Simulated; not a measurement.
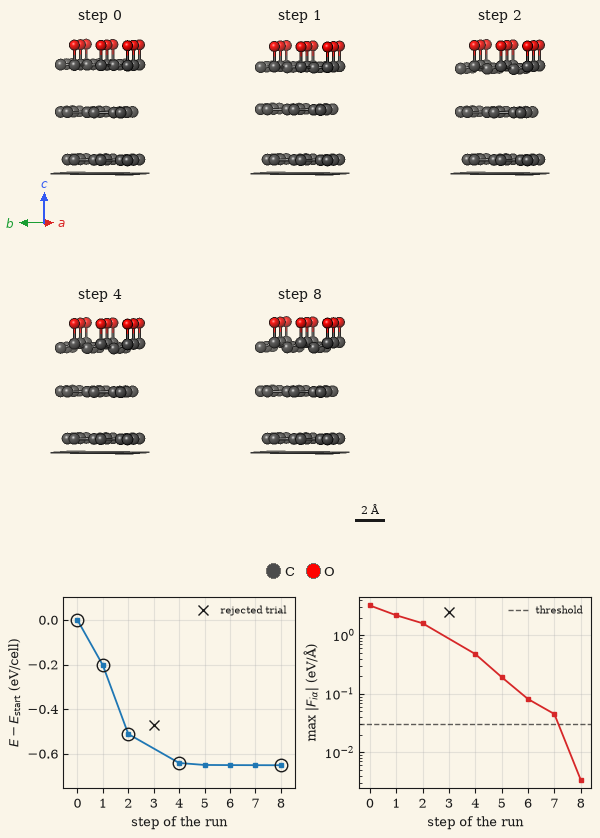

Frames of a constrained relaxation of a slab of composition C₆O (cut from the C2/m phase), marked on the history of the run. A ball-and-stick model of the 3 × 3 repeat of the cell, outlined in the plane, without the vacuum, seen from a free direction.

Case: O put at a top C site. The slab is the (0 0 1) face of C with O on it. 2 atoms are held fixed.

Level of theory: DFT PBE+D3(BJ), scalar-relativistic, plane waves, PAW.

Input file:
```yaml
crystal:
  lattice:
    - [2.4649373942, 0.0, 0.0]
    - [1.2324826688, 2.1346903355, 0.0]
    - [0.0, 0.0, 25.748660793]
  atoms:
    - { symbol: C, position: [0.1656238015, 0.1656238015, 0.3301142559] }
    - { symbol: C, position: [0.4989565371, 0.4989565371, 0.3301441472] }
    - { symbol: C, position: [0.4979139708, 0.4979139708, 0.4611480831] }
    - { symbol: C, position: [0.8312467065, 0.8312467065, 0.4611779744] }
    - { symbol: C, position: [0.8302041402, 0.8302041402, 0.5921819102] }
    - { symbol: C, position: [0.1635368758, 0.1635368758, 0.5922118015] }
    - { symbol: O, position: [0.1635368758, 0.1635368758, 0.6473603007], spin: 2.0 }
basis:
  ecutwfc: 420
kpoints:
  mp_grid: { grid: [12, 12, 1] }
hamiltonian:
  xc: pbe
  dispersion: d3bj
scf:
  occupations: { method: gaussian, width: 0.05 }
output:
  forces: true
  eigenvalues: true
  populations: true
  write_density: true
  write_potential: true
  elf: true
  volumetric_format: npy
magnetization:
  spin_polarized: true
relax:
  adjacent_minimum: "off"
  f_tol: 0.03
  max_steps: 70
  constraints: [{ sites: [0, 1] }]
efield:
  axis: 3
  dipole_correction: true
  ramp_width: 0.04
```

Run as
```bash
dft run input.yaml --threads 1 --pin off --max-ram 2560MiB --backend cpu --events-out ev --progress --plain --runs-dir out
```

> Describe the path.

After 7 accepted moves (8 points after the start) the energy has fallen by 0.651 eV per cell of the calculation. Largest force component: 3.2 eV/Å at the start, 0.0034 eV/Å at the end. The line search rejected the trial step at point 3 of the run, counted from 0. C5 moves most: 0.25 Å along the normal (−c). Largest moves by element: C 0.25 Å, O 0.11 Å. The lattice vectors keep their values. Some distances before and after: C5–C6 1.423 → 1.469 Å. Bond angles that change, for instance: C5–C6–O7 90.0° → 104.4°, C6–C5–C6 120.0° → 114.0°. The program noted that the starting moments weren't kept. Cost: 7.4 min on 1 thread of Intel(R) Xeon(R) Platinum 8259CL CPU @ 2.50GHz (Skylake/Cascade Lake), on a shared host, peak memory 0.57 GiB. From step 0 to 1: C atoms move most (0.19 Å), energy −0.203 eV per cell of the calculation. From step 1 to 2: C atoms move most (0.20 Å), energy −0.308 eV per cell of the calculation. From step 2 to 4: C6 moves most (0.09 Å), energy −0.130 eV per cell of the calculation. From step 4 to 8: C6 moves most (0.09 Å), energy −10.1 meV per cell of the calculation.

| step | E − E(0), meV/atom | largest force component, eV/Å | note |
| --- | --- | --- | --- |
| 0 | 0.00 | 3.2284 |  |
| 1 | -28.96 | 2.1942 |  |
| 2 | -73.01 | 1.6036 |  |
| 3 | -67.49 | 2.4617 | rejected |
| 4 | -91.58 | 0.4782 |  |
| 5 | -92.85 | 0.1932 |  |
| 6 | -92.93 | 0.0815 |  |
| 7 | -92.98 | 0.0452 |  |
| 8 | -93.02 | 0.0034 |  |

Limits of the set-up: the periodic images lie only 2.5 Å apart, so the values are limited by the cell's size.
